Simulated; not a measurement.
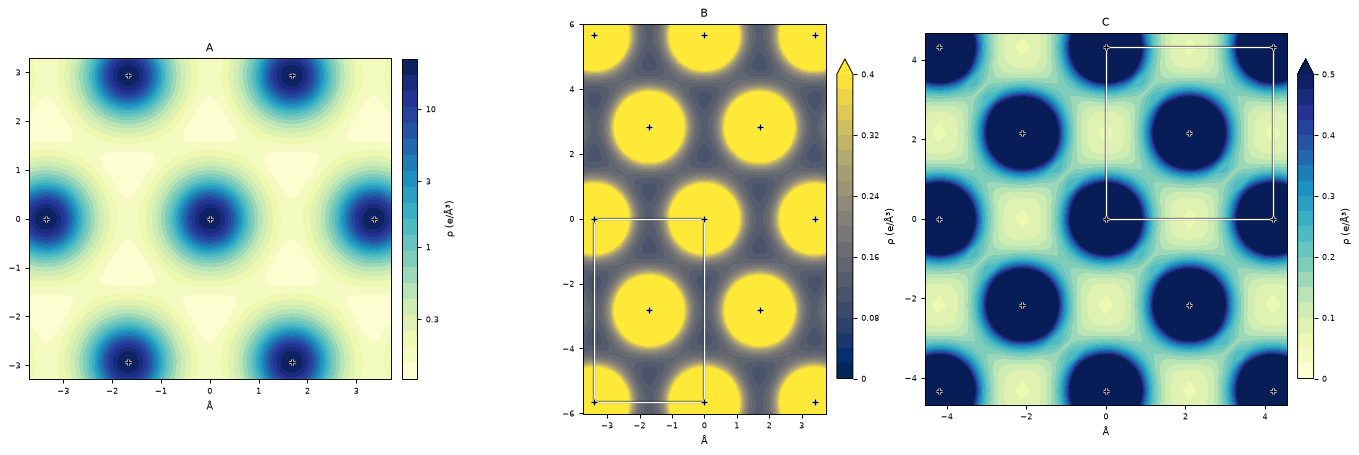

The valence charge density (pseudo) of 3 systems, each on a plane through atoms (crosses mark nuclei in the plane).

Theory: DFT PBE+D3(BJ), scalar-relativistic, plane waves, PAW.

System 1: Ge, the (110) plane of the conventional cell. Space group I4/mmm; a structure from a database of computed crystals, not necessarily the ambient phase; changed on purpose from its base cell (strain +0.030 along x and y, +0.000 along z, atoms carried along); computed pressure about −3 GPa in this cell.

```
Ge
1.0
     2.16131   -2.16131    0.00000
     2.16131    2.16131    0.00000
     0.00000    0.00000    4.19672
Ge
2
Direct
  0.00000 0.00000 0.00000
  0.50000 0.50000 0.50000
```

System 2: Sn, the (110) plane of the conventional cell. Space group I4/mmm; a cell that goes back to a database of computed crystals (as listed there, or changed since), not necessarily the ambient phase.

System 3: Sb, the (011) plane of the conventional cell. Space group I4/mmm; a structure from a database of computed crystals, not necessarily the ambient phase; changed on purpose from its base cell (strain +0.0150 x Voigt [0, 1, 0, 0, 0, 0], atoms carried along); computed pressure about −2 GPa in this cell; computed without spin polarisation.

Match each panel to its system.

Panel A is system 3, Sb: the plane holds Sb. Sb–Sb (3.35 Å): ρ at the midpoint is about 0.16 e/Å³. Panel B is system 2, Sn: the plane holds Sn. Sn–Sn (3.30 Å): the density is about 0.16 e/Å³ at the midpoint. Panel C is system 1, Ge: the plane holds Ge. Ge–Ge (3.01 Å): the density is about 0.18 e/Å³ at the midpoint.

Cost: 3 timed runs behind this (PBE+D3(BJ) single point) took 5.2 to 6.1 s of wall time each, on one thread (processor not recorded). Launch command: `dft run input.yaml --threads 1 --pin off --max-ram 1228MiB --backend cpu --events-out ev --progress --plain --runs-dir out`. The program was a development build.
